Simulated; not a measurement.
InW8C8: nudged elastic band (part 2 of 2)

Continued. System: InW8C8 (slab, 17 atoms in the cell). Method: DFT LDA, scalar-relativistic, plane waves, PAW, PAW set soft_1, no spin polarisation; cutoff 420 eV, 5×5×1 k-mesh, Gaussian smearing of 0.05 eV. The structure derives from an entry of the Crystallography Open Database. One setting was made poor on purpose. The input holds or restrains some coordinates. It belongs to a series of runs on one base structure; here: band between the two ends.

Geometry of the input (Å; fractional positions):
```
5.7877  0.0000  0.0000
-2.8939  5.0123  0.0000
0.0000  0.0000  17.2448
W  0.0000  0.0000  0.0580
C  0.3331  0.1665  0.1332
W  -0.0009  -0.0006  0.2225
C  0.3303  0.1650  0.2880
W  -0.0000  0.5000  0.0580
C  0.3331  0.6665  0.1328
W  -0.0017  0.4990  0.2206
C  0.3325  0.6661  0.2831
W  0.5000  0.0000  0.0580
C  0.8331  0.1665  0.1332
W  0.4995  0.0002  0.2206
C  0.8336  0.1650  0.2880
W  0.5000  0.5000  0.0580
C  0.8331  0.6665  0.1332
W  0.4995  0.4990  0.2206
C  0.8336  0.6682  0.2880
In 0.6659  0.3328  0.3833
```

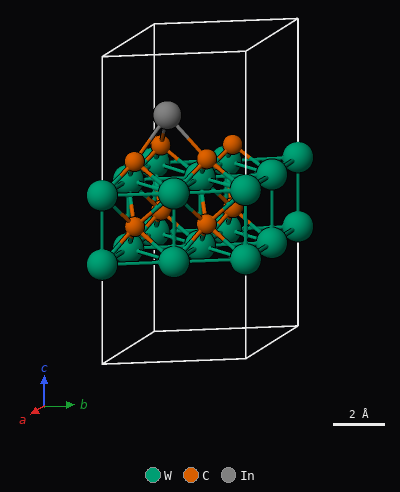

Fig. 1: The starting structure (ball-and-stick view of the cell of the calculation, with the vacuum cut short, seen slightly off an axis).

## Output, continued
```
--- Forces (eV/Å), atoms counted from 1 ---
[...]
  atom   1  W     -0.04979757     0.02026849     0.22474378
  atom   2  C      0.00138457     0.00509073    -0.01236527
  atom   3  W      0.00536324     0.01065423    -0.01661813
  atom   4  C     -0.01199007    -0.00871341    -0.06134562
  atom   5  W     -0.00756362    -0.05416616     0.22449896
  atom   6  C      0.00530891    -0.00125221    -0.01184518
  atom   7  W      0.01103238    -0.00021493    -0.01588682
  atom   8  C     -0.00905080    -0.00924089    -0.05619514
  atom   9  W      0.03825520     0.02229871     0.21138452
  atom  10  C      0.00583085     0.00349515     0.00050294
  atom  11  W      0.02754427     0.01698292     0.02645746
  atom  12  C     -0.01326426    -0.00884219    -0.02749925
  atom  13  W     -0.00944382    -0.00547209    -0.55886324
  atom  14  C      0.00381660     0.00231232    -0.00128232
  atom  15  W     -0.00067022     0.00035462     0.00474122
  atom  16  C      0.04963508     0.02810462    -0.10640541
  atom  17  In    -0.04648128    -0.02171832     0.17593032
  max |Σ_I F_I| component: 9.05e-5 eV/Å
--- Band table (eV; the first three rows and the last of 13) ---
  k-point 0: bands = ["-69.9599", "-69.9112", "-69.9092", "-69.9061", "-69.8549", "-69.8548", "-69.8433", "-69.6980", "-34.8154", "-34.7257", "-34.7238", "-34.5043", "-34.4926", "-34.4722", "-34.4721", "-34.3474", "-34.3456", "-34.3441", "-34.1101", "-34.1004", "-34.0693", "-34.0677", "-34.0029", "-34.0011", "-33.8707", "-33.8705", "-33.8621", "-33.8487", "-33.8343", "-33.8328", "-33.6755", "-33.6754", "-9.8732", "-9.5757", "-9.5581", "-9.4082", "-9.4013", "-9.3987", "-7.2936", "-7.2276", "-7.2264", "-7.1952", "-6.4940", "-6.1953", "-6.1878", "-3.4003", "-2.7577", "-2.7574", "-2.7375", "-2.4901", "-2.4901", "-2.3222", "-1.4337", "-0.0396", "0.1560", "0.1576", "0.2966", "0.3437", "0.3488", "0.5499", "0.5516", "0.6069", "0.8851", "0.8874", "1.5475", "1.5481", "2.0673", "2.1849", "2.1976", "2.5979", "2.5992", "2.6598", "2.6686", "3.0922", "4.0981", "4.1001", "4.2428", "4.2550", "4.4173", "4.5881", "4.5942", "5.1142", "5.3854", "6.1175", "6.1185", "6.2803", "6.2818", "6.3045", "6.9936", "7.2493", "7.2527", "7.3020", "8.4217", "8.4379", "8.4382", "8.5421"]
  k-point 1: bands = ["-69.9552", "-69.9120", "-69.9077", "-69.9055", "-69.8592", "-69.8549", "-69.8446", "-69.6986", "-34.7621", "-34.6772", "-34.6596", "-34.4894", "-34.4480", "-34.4315", "-34.4081", "-34.3572", "-34.3452", "-34.3451", "-34.1430", "-34.1217", "-34.0979", "-34.0608", "-34.0103", "-34.0022", "-33.9278", "-33.9096", "-33.9036", "-33.8596", "-33.8498", "-33.8421", "-33.7553", "-33.6937", "-9.6946", "-9.5733", "-9.5541", "-9.4021", "-9.3994", "-9.3459", "-7.4536", "-7.2037", "-7.1988", "-7.1375", "-6.4663", "-6.1880", "-6.1067", "-3.1968", "-2.6260", "-2.6204", "-2.5550", "-2.3553", "-2.2444", "-2.1322", "-1.3047", "-0.4603", "-0.3691", "0.0194", "0.0979", "0.3310", "0.3956", "0.5142", "0.7028", "0.7451", "1.0413", "1.2394", "1.2913", "1.5220", "2.0567", "2.1768", "2.2110", "2.4577", "2.5940", "2.6526", "2.8161", "3.1356", "3.6608", "3.7416", "3.8748", "3.9416", "4.1678", "4.1950", "4.2640", "4.7220", "5.0597", "6.0048", "6.0656", "6.2438", "6.2543", "6.3373", "6.6606", "7.0528", "7.0810", "7.4651", "7.6173", "8.0694", "8.1466", "8.2808"]
  k-point 2: bands = ["-69.9443", "-69.9214", "-69.9081", "-69.8913", "-69.8724", "-69.8549", "-69.8458", "-69.6997", "-34.6646", "-34.5713", "-34.4739", "-34.4493", "-34.4039", "-34.3679", "-34.3562", "-34.3383", "-34.3324", "-34.2554", "-34.2529", "-34.2096", "-34.0962", "-34.0737", "-34.0312", "-34.0285", "-34.0050", "-34.0029", "-34.0002", "-33.9576", "-33.8921", "-33.8537", "-33.8014", "-33.7405", "-9.5865", "-9.5653", "-9.5123", "-9.4021", "-9.3986", "-8.8618", "-8.0825", "-7.1531", "-7.1487", "-6.8899", "-6.5504", "-6.0954", "-5.9672", "-2.7523", "-2.3999", "-2.3720", "-2.1371", "-2.0020", "-1.6921", "-1.6874", "-1.2761", "-0.9266", "-0.9220", "-0.5297", "0.1086", "0.1390", "0.2606", "0.4668", "0.6794", "0.7934", "1.0455", "1.3360", "1.4827", "1.6818", "1.9647", "2.0614", "2.1521", "2.1601", "2.4984", "2.7432", "2.7604", "2.8266", "2.9562", "3.1809", "3.2182", "3.4168", "3.7732", "3.8637", "4.6572", "4.8079", "5.0632", "5.5632", "5.8138", "5.8378", "5.8855", "5.9063", "5.9524", "6.1953", "6.9123", "6.9977", "7.6994", "7.7735", "8.0973", "8.2707"]
  k-point 12: bands = ["-69.9468", "-69.9197", "-69.9075", "-69.8956", "-69.8653", "-69.8593", "-69.8441", "-69.6995", "-34.6806", "-34.5673", "-34.5646", "-34.4625", "-34.3884", "-34.3792", "-34.3778", "-34.3335", "-34.3123", "-34.3042", "-34.2764", "-34.1359", "-34.0872", "-34.0795", "-34.0473", "-34.0245", "-34.0159", "-34.0017", "-33.8979", "-33.8937", "-33.8688", "-33.8633", "-33.8528", "-33.7325", "-9.5940", "-9.5623", "-9.5234", "-9.4014", "-9.3994", "-9.0425", "-7.6324", "-7.6161", "-6.9624", "-6.9503", "-6.4737", "-6.2492", "-5.9073", "-2.8434", "-2.5839", "-2.2738", "-2.2324", "-2.0615", "-1.9561", "-1.7460", "-1.1912", "-0.9429", "-0.4997", "-0.2363", "-0.1685", "0.1731", "0.2640", "0.4058", "0.5684", "0.8336", "0.9779", "1.2542", "1.3631", "1.6368", "1.9114", "1.9824", "2.2252", "2.3287", "2.6393", "2.6793", "2.8344", "3.1387", "3.2006", "3.2445", "3.3676", "3.4828", "3.9295", "4.0815", "4.4845", "4.5147", "5.0942", "5.6145", "5.6542", "5.7071", "6.1430", "6.1949", "6.4433", "6.5035", "7.0212", "7.3075", "7.3257", "7.4898", "7.8583", "8.1188"]
this run last wrote the band of iteration 7 to [file]
--- NEB band (5 images, 7 band iterations, 209 SCF iterations) ---
  forward barrier  = 0.299219 eV
  backward barrier = 0.299219 eV
  lagrangian_above_aufbau_ev (what the smearing adds, to first order; not taken off the barriers): saddle image -0.011273 eV, end points -0.016095 and -0.016095 eV
  climbing image's point = of an order that was not read
  energies are F+E_penalty+E_count in eV, relative to image 0
  image     s (Å)  Δ vs image 0  max|band force component| (eV/Å)
      0    0.0000      0.000000                                 —
      1    0.8350      0.231472                          1.624e-2
  *   2    1.6704      0.299219                          1.759e-1
      3    2.5096      0.232956                          1.596e-2
      4    3.3482     -0.000000                                 —
  climbing-image geometry (image 2):
  cell:  # Å, volume = 500.2672 Å³
    - [5.7877, 0.0, 0.0]
    - [-2.89385, 5.012295, 0.0]
    - [0.0, 0.0, 17.24485]
  atoms:
    - { symbol: W, position: [0.0, 0.0, 0.0579883] }
    - { symbol: C, position: [0.3324253845061578, 0.1650082951970045, 0.13324875941572092] }
    - { symbol: W, position: [0.0005559262133102679, -0.0009515850062451521, 0.22291485855323762] }
    - { symbol: C, position: [0.3365038335642112, 0.17362554996525964, 0.2881081497467306] }
    - { symbol: W, position: [-2.7755575615628914e-17, 0.49999999999999994, 0.0579883] }
    - { symbol: C, position: [0.33241985344166897, 0.667400230367006, 0.1332500531220501] }
    - { symbol: W, position: [0.0005442474111857498, 0.5014695507839841, 0.2229239958003239] }
    - { symbol: C, position: [0.33658260238249516, 0.6629336677738343, 0.2880763148705712] }
    - { symbol: W, position: [0.5, 0.0, 0.0579883] }
    - { symbol: C, position: [0.8331211994275586, 0.16655898370696368, 0.13306898039063017] }
    - { symbol: W, position: [0.4983466007460895, -0.0008349399295813133, 0.22286529743471906] }
    - { symbol: C, position: [0.8337621410316182, 0.16684378787710696, 0.28509642338521307] }
    - { symbol: W, position: [0.5, 0.49999999999999994, 0.0579883] }
    - { symbol: C, position: [0.8346932379778902, 0.6673366593857818, 0.13319806615411464] }
    - { symbol: W, position: [0.4998241520391656, 0.49990673443197464, 0.21645024943795926] }
    - { symbol: C, position: [0.826183246846716, 0.6631589257708781, 0.28832330583187454] }
    - { symbol: In, position: [0.5074539281403949, 0.5028165633533334, 0.38617153342216004] }
```

## The last band as extended XYZ (Å, eV, eV/Å)
```
17
Lattice="5.7877 0.0000 0.0000 -2.8939 5.0123 0.0000 0.0000 0.0000 17.2448" Properties=species:S:1:pos:R:3:forces:R:3 image=0 energy=-88432.45028
W     0.0000    0.0000    1.0000   -0.0093  -0.0089   0.2546
C     1.4461    0.8346    2.2969   -0.0045  -0.0045  -0.0042
W    -0.0032   -0.0031    3.8373    0.0179   0.0169   0.0059
C     1.4344    0.8270    4.9666   -0.0096  -0.0067   0.0002
W    -1.4469    2.5061    1.0000   -0.0409  -0.0270  -0.0832
C    -0.0007    3.3409    2.2901   -0.0056  -0.0053  -0.0007
W    -1.4537    2.5010    3.8034    0.0201   0.0182   0.0000
C    -0.0032    3.3385    4.8826   -0.0042  -0.0040   0.0013
W     2.8939    0.0000    1.0000   -0.0090   0.0281  -0.0847
C     4.3401    0.8345    2.2969   -0.0052  -0.0042  -0.0033
W     2.8907    0.0010    3.8035    0.0173   0.0172  -0.0005
C     4.3470    0.8270    4.9666    0.0015  -0.0062   0.0008
W     1.4469    2.5061    1.0000    0.0228  -0.0269  -0.0843
C     2.8930    3.3409    2.2969   -0.0046  -0.0052  -0.0029
W     1.4472    2.5011    3.8035    0.0171   0.0166  -0.0004
C     2.8907    3.3493    4.9667   -0.0036   0.0022   0.0009
In    2.8909    1.6679    6.6095   -0.0003  -0.0003   0.0003
17
Lattice="5.7877 0.0000 0.0000 -2.8939 5.0123 0.0000 0.0000 0.0000 17.2448" Properties=species:S:1:pos:R:3:forces:R:3 image=1 energy=-88432.21881
W     0.0000    0.0000    1.0000   -0.0131   0.0099   0.1938
C     1.4470    0.8332    2.2964   -0.0018   0.0047  -0.0026
W    -0.0033    0.0030    3.8284   -0.0130   0.0016  -0.0178
C     1.4051    0.8653    4.9728   -0.0056  -0.0014   0.0005
W    -1.4469    2.5061    1.0000   -0.0754  -0.0033   0.0648
C    -0.0057    3.3451    2.2949   -0.0015  -0.0002  -0.0054
W    -1.4615    2.5126    3.8262   -0.0041   0.0016  -0.0221
C    -0.0052    3.3457    4.9061   -0.0092   0.0031  -0.0191
W     2.8939    0.0000    1.0000   -0.0320   0.0710   0.0637
C     4.3376    0.8374    2.2980   -0.0012   0.0019  -0.0008
W     2.8817    0.0107    3.8263   -0.0038   0.0050  -0.0170
C     4.3386    0.8380    4.9300   -0.0008  -0.0022   0.0075
W     1.4469    2.5061    1.0000   -0.0520   0.0334  -0.2703
C     2.8960    3.3429    2.2965   -0.0039   0.0011  -0.0054
W     1.4372    2.5127    3.7754   -0.0085   0.0005   0.0044
C     2.8481    3.3644    4.9725    0.0022   0.0163  -0.0049
In    2.1836    2.0859    6.7238    0.2236  -0.1431   0.0307
17
Lattice="5.7877 0.0000 0.0000 -2.8939 5.0123 0.0000 0.0000 0.0000 17.2448" Properties=species:S:1:pos:R:3:forces:R:3 image=2 energy=-88432.15107
W     0.0000    0.0000    1.0000   -0.0498   0.0203   0.2247
C     1.4465    0.8271    2.2979    0.0014   0.0051  -0.0124
W     0.0060   -0.0048    3.8441    0.0054   0.0107  -0.0166
C     1.4451    0.8703    4.9684   -0.0120  -0.0087  -0.0613
W    -1.4469    2.5061    1.0000   -0.0076  -0.0542   0.2245
C    -0.0074    3.3452    2.2979    0.0053  -0.0013  -0.0118
W    -1.4480    2.5135    3.8443    0.0110  -0.0002  -0.0159
C     0.0296    3.3228    4.9678   -0.0091  -0.0092  -0.0562
W     2.8939    0.0000    1.0000    0.0383   0.0223   0.2114
C     4.3399    0.8348    2.2948    0.0058   0.0035   0.0005
W     2.8867   -0.0042    3.8433    0.0275   0.0170   0.0265
C     4.3427    0.8363    4.9164   -0.0133  -0.0088  -0.0275
W     1.4469    2.5061    1.0000   -0.0094  -0.0055  -0.5589
C     2.8998    3.3449    2.2970    0.0038   0.0023  -0.0013
W     1.4462    2.5057    3.7327   -0.0007   0.0004   0.0047
C     2.8626    3.3239    4.9721    0.0496   0.0281  -0.1064
In    1.4819    2.5203    6.6595   -0.0465  -0.0217   0.1759
17
Lattice="5.7877 0.0000 0.0000 -2.8939 5.0123 0.0000 0.0000 0.0000 17.2448" Properties=species:S:1:pos:R:3:forces:R:3 image=3 energy=-88432.21733
W     0.0000    0.0000    1.0000   -0.0405  -0.0636   0.0657
C     1.4472    0.8286    2.2950   -0.0011  -0.0013  -0.0055
W    -0.0016   -0.0159    3.8264   -0.0011  -0.0042  -0.0217
C     1.4479    0.8290    4.9063   -0.0014  -0.0093  -0.0181
W    -1.4469    2.5061    1.0000    0.0022  -0.0163   0.1936
C    -0.0019    3.3427    2.2964    0.0032  -0.0041  -0.0025
W    -1.4459    2.5018    3.8284   -0.0056  -0.0119  -0.0182
C     0.0051    3.2903    4.9728   -0.0034  -0.0038   0.0004
W     2.8939    0.0000    1.0000    0.0457  -0.0631   0.0648
C     4.3410    0.8316    2.2980    0.0010  -0.0021  -0.0009
W     2.8970   -0.0159    3.8264    0.0023  -0.0057  -0.0166
C     4.3419    0.8323    4.9299   -0.0017   0.0009   0.0063
W     1.4469    2.5061    1.0000    0.0032  -0.0618  -0.2714
C     2.8962    3.3427    2.2965   -0.0010  -0.0040  -0.0056
W     1.4477    2.4944    3.7752   -0.0043  -0.0072   0.0033
C     2.8908    3.2905    4.9724    0.0150  -0.0061  -0.0041
In    1.4516    3.3486    6.7244   -0.0125   0.2636   0.0302
17
Lattice="5.7877 0.0000 0.0000 -2.8939 5.0123 0.0000 0.0000 0.0000 17.2448" Properties=species:S:1:pos:R:3:forces:R:3 image=4 energy=-88432.45028
W     0.0000    0.0000    1.0000   -0.0409  -0.0270  -0.0832
C     1.4462    0.8347    2.2901   -0.0056  -0.0053  -0.0007
W    -0.0067   -0.0051    3.8034    0.0201   0.0182   0.0000
C     1.4437    0.8323    4.8826   -0.0042  -0.0040   0.0013
W    -1.4469    2.5061    1.0000   -0.0093  -0.0089   0.2546
C    -0.0008    3.3407    2.2969   -0.0045  -0.0045  -0.0042
W    -1.4502    2.5031    3.8373    0.0179   0.0169   0.0059
C    -0.0125    3.3331    4.9666   -0.0096  -0.0067   0.0002
W     2.8939    0.0000    1.0000    0.0228  -0.0269  -0.0843
C     4.3400    0.8348    2.2969   -0.0046  -0.0053  -0.0029
W     2.8942   -0.0051    3.8035    0.0171   0.0166  -0.0004
C     4.3376    0.8432    4.9667   -0.0036   0.0022   0.0009
W     1.4469    2.5061    1.0000   -0.0090   0.0281  -0.0847
C     2.8931    3.3407    2.2969   -0.0052  -0.0042  -0.0033
W     1.4437    2.5071    3.8035    0.0173   0.0172  -0.0005
C     2.9001    3.3331    4.9666    0.0015  -0.0062   0.0008
In    1.4439    4.1740    6.6095   -0.0003  -0.0003   0.0003
```

Time and hardware: the LDA path search behind this (17 atoms in its input) needed 13 min of wall time on 4 threads of Intel Xeon at 2.5 GHz (Skylake/Cascade Lake), with a peak memory of 2.7 GiB. Command: `dft run input.yaml --threads 4 --pin off --max-ram 10240MiB --backend cpu --events-out ev --progress --plain --runs-dir out`. The host was shared, so the time is rough. The program was a development build.
